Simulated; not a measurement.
Input file:

```
crystal:
  lattice:
    - [4.5912476174, 0.0, 0.0]
    - [0.0, 5.4513521812, 0.0]
    - [0.0, 0.0, 24.9011393118]
  atoms:
    - { symbol: Ti, position: [0.0, 0.7093375514, 0.3011910381] }
    - { symbol: Ti, position: [0.5, 0.2093375514, 0.3011910381] }
    - { symbol: O, position: [0.6955612555, 0.925287385, 0.3314536135] }
    - { symbol: O, position: [0.8044387445, 0.425287385, 0.3314536135] }
    - { symbol: O, position: [0.1955612555, 0.7027252693, 0.3703329437] }
    - { symbol: O, position: [0.3044387445, 0.2027252693, 0.3703329437] }
    - { symbol: Ti, position: [0.0, 0.4186751028, 0.4005955191] }
    - { symbol: Ti, position: [0.5, 0.9186751028, 0.4005955191] }
    - { symbol: O, position: [0.6955612555, 0.6346249364, 0.4308580944] }
    - { symbol: O, position: [0.8044387445, 0.1346249364, 0.4308580944] }
    - { symbol: O, position: [0.1955612555, 0.4120628207, 0.4697374246] }
    - { symbol: O, position: [0.3044387445, 0.9120628207, 0.4697374246] }
    - { symbol: Ti, position: [0.0, 0.1280126543, 0.5] }
    - { symbol: Ti, position: [0.5, 0.6280126543, 0.5] }
    - { symbol: O, position: [0.6955612555, 0.3439624879, 0.5302625754] }
    - { symbol: O, position: [0.8044387445, 0.8439624879, 0.5302625754] }
    - { symbol: O, position: [0.1955612555, 0.1214003721, 0.5691419056] }
    - { symbol: O, position: [0.3044387445, 0.6214003721, 0.5691419056] }
    - { symbol: Ti, position: [0.0, 0.8373502057, 0.5994044809] }
    - { symbol: Ti, position: [0.5, 0.3373502057, 0.5994044809] }
    - { symbol: O, position: [0.6955612555, 0.0533000393, 0.6296670563] }
    - { symbol: O, position: [0.8044387445, 0.5533000393, 0.6296670563] }
    - { symbol: O, position: [0.1955612555, 0.8307379235, 0.6685463865] }
    - { symbol: O, position: [0.3044387445, 0.3307379235, 0.6685463865] }
    - { symbol: Ti, position: [0.0, 0.5466877571, 0.6988089619] }
    - { symbol: Ti, position: [0.5, 0.0466877571, 0.6988089619] }
basis:
  ecutwfc: 420
kpoints:
  mp_grid: { grid: [6, 5, 1] }
hamiltonian:
  xc: pbesol
scf:
  occupations: { method: gaussian, width: 0.05 }
output:
  forces: true
  eigenvalues: true
  write_density: true
  write_potential: true
  elf: true
  volumetric_format: npy
relax:
  adjacent_minimum: "off"
  f_tol: 0.02
  max_steps: 60
efield:
  axis: 3
  dipole_correction: true
  ramp_width: 0.04
```

Launched as:

```sh
dft run input.yaml --threads 4 --pin off --max-ram 10240MiB --backend cpu --events-out ev --progress --plain --runs-dir out
```

The fields are those of the run's last geometry, not of the input's.

Computed without spin polarisation.

All numbers below come from DFT PBEsol, scalar-relativistic, plane waves, PAW.

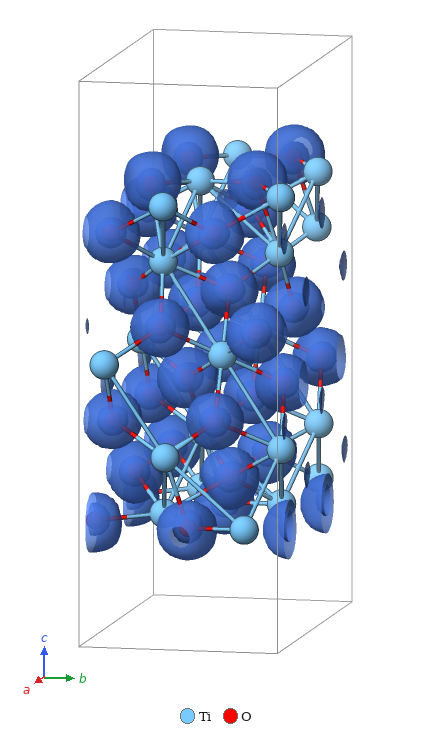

Ti5O8 (slab). Isosurface of the ELF at 0.75 (blue), seen at an oblique angle. Only the valence region is drawn (cores and ρ < 0.01 e/Å³ removed). Sticks mark near contacts.

In a PAW calculation such maps are meaningful between the atoms, not at the nuclei.

Identify the bonds, lone pairs and shells in this picture.

The ELF exceeds this value in 16 regions wrapped around O (the valence shell of each), counted in one cell of 26 atoms. Counts are for one cell; the picture repeats the cell along the surface.

Values along some short contacts:
Ti–O (1.84 Å): the ELF peaks at about 0.80 in the valence shell of O, 0.6 Å from its nucleus, and is about 0.25 at the midpoint; no localised pair shows between them. Ti–Ti (2.89 Å): the ELF is about 0.15 at the midpoint (no localised pair shows between them).

Run time: the PBEsol relaxation behind this (26 atoms in its input) needed 13 min of wall time on 4 threads of Arm Neoverse V1, with a peak memory of 2.2 GiB. The host was shared, so the time is rough. The program was a development build.
